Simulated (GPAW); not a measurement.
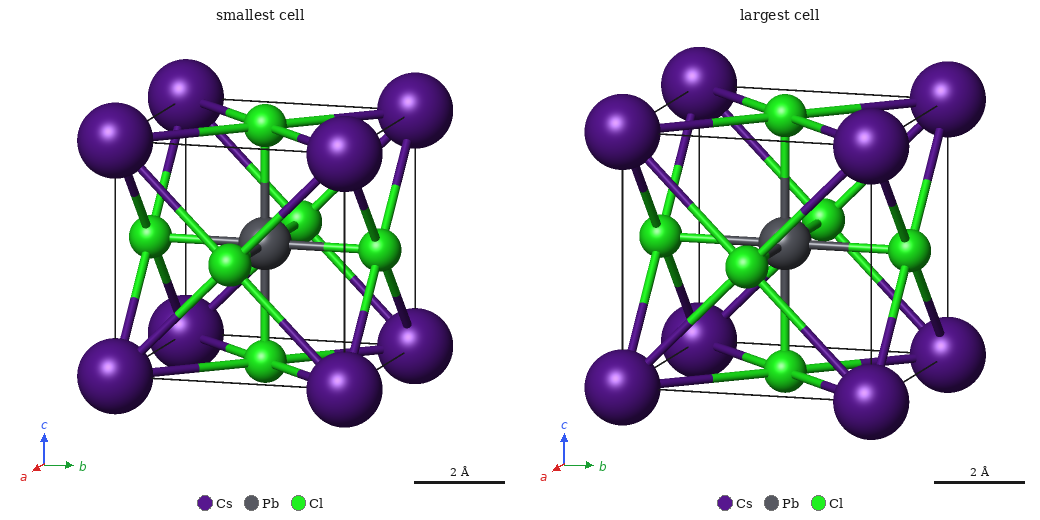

CsPbCl₃, cubic perovskite, space group Pm-3m (No. 221), relaxed (cell and atoms, zero pressure) with five choices of dispersion term on top of RPBE; the smallest and the largest of the relaxed conventional cells are drawn to one scale (sticks follow a distance rule). The start was a structure as deposited in the Crystallography Open Database.

Alike in all runs: GPAW 26.7.0; functional RPBE; potentials the program's PAW data sets (release 1.2.1) made for this functional; cutoff 600 eV; k mesh 5 × 5 × 5 on the run's cell of 5 atoms; occupations fermi-dirac, width 0.05 eV; no spin polarisation; no spin-orbit coupling.

| level | volume (Å³/atom) | a (Å) | gap (eV) |
| --- | --- | --- | --- |
| none | 39.89 | 5.843 | 3.24 |
| D3(BJ) | 31.27 | 5.388 | 2.67 |
| D4 | 37.57 | 5.727 | 3.14 |
| D3 | ? | ? | ? |
| D3(BJ)-ATM | 31.39 | 5.394 | 2.68 |

Q: What does D3 give?

A: Volume 37.59 Å³/atom; a 5.728 Å; gap 3.14 eV. That is between D4 and none in volume.

Q: Order the levels by the relaxed volume, smallest first.

A: D3(BJ) (31.27 Å³/atom), D3(BJ)-ATM (31.39 Å³/atom), D4 (37.57 Å³/atom), D3 (37.59 Å³/atom), none (39.89 Å³/atom). Rows within a few tenths of a per cent can't be told apart.

Gaps are the least found on the k-mesh, which misses some points of high symmetry; where the band edges lie there, the true gap is smaller, at times by an eV.

Caveat: later steps reuse the first step's grids; the relaxed volumes lie -11 to +13 % from the starting cell, and so large an expansion in one run leaves the basis less converged; spin-orbit coupling is left out, which shifts the gaps of compounds of heavy elements; semilocal functionals give gaps below the measured ones.

Time and hardware: 5 timed runs behind this (inputs of 5 atoms) needed 1.9 to 2.5 min of wall time each (median 2.3 min), on one thread of Arm Neoverse V2. Of these: RPBE+D3(BJ) cell relaxation, 1.9 min; RPBE+D3 cell relaxation, 2.3 min; RPBE+D4 cell relaxation, 2.4 min; RPBE cell relaxation, 2.5 min. This isn't a like-for-like benchmark. The hosts were shared, so the times are rough.
